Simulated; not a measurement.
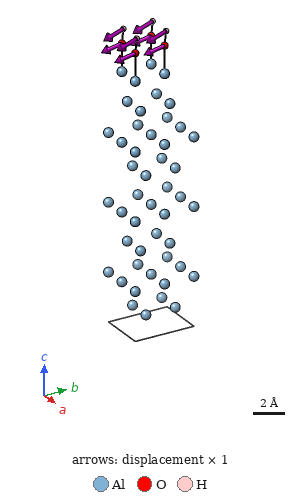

A constrained relaxation of a slab of composition Al8HO (cut from the P6_3/mmc phase). The starting structure is drawn; purple arrows show the displacements, at their true length.

The picture is a ball-and-stick view of the 2 × 2 repeat of the cell, outlined in the plane, without the vacuum, seen slightly off an axis.

Case: OH put at a top Al site. The slab is the (0 0 1) face of Al with OH on it. 4 atoms are held fixed.

The calculation used an electronic-structure code, DFT PBEsol, scalar-relativistic, plane waves, PAW. Set-up: plane-wave cutoff 420 eV; k-point mesh 12 × 12 × 1; occupations gaussian; smearing width 0.1 eV; no spin polarisation; dipole correction; atoms relaxed in a fixed cell; force threshold 0.03 eV/Å; at most 70 steps.

Q: What happened in the run?

A: The energy falls by 1.223 eV per cell of the calculation in 19 accepted moves (21 points after the start). The largest force component left free by the constraints goes from 3.1 to 0.017 eV/Å. The line search rejected the trial step at point 20 of the run, counted from 0. 1 step only repeated the SCF at the same geometry. The atom that moves furthest is the H atom (1.77 Å at 56° to the normal (−c side)). By element the largest moves are H 1.77 Å, O 1.58 Å, Al 0.21 Å. The cell doesn't change. Among the contacts that change: Al–O 3.403 → 1.978 Å, Al–O 1.880 → 1.974 Å, H–O 0.967 → 0.983 Å. New near contacts form, among them: Al–O (3.40 → 1.98 Å). Bond angles that change, for instance: Al–O–H 155.6° → 115.6°. The run took 12 min on 2 threads of Intel(R) Xeon(R) Processor @ 2.70GHz, on a shared host, peak memory 0.78 GiB.

Limits of the set-up: the cell has an odd number of electrons but was run without spin polarisation; the periodic images lie only 2.8 Å apart, so the values are limited by the cell's size.
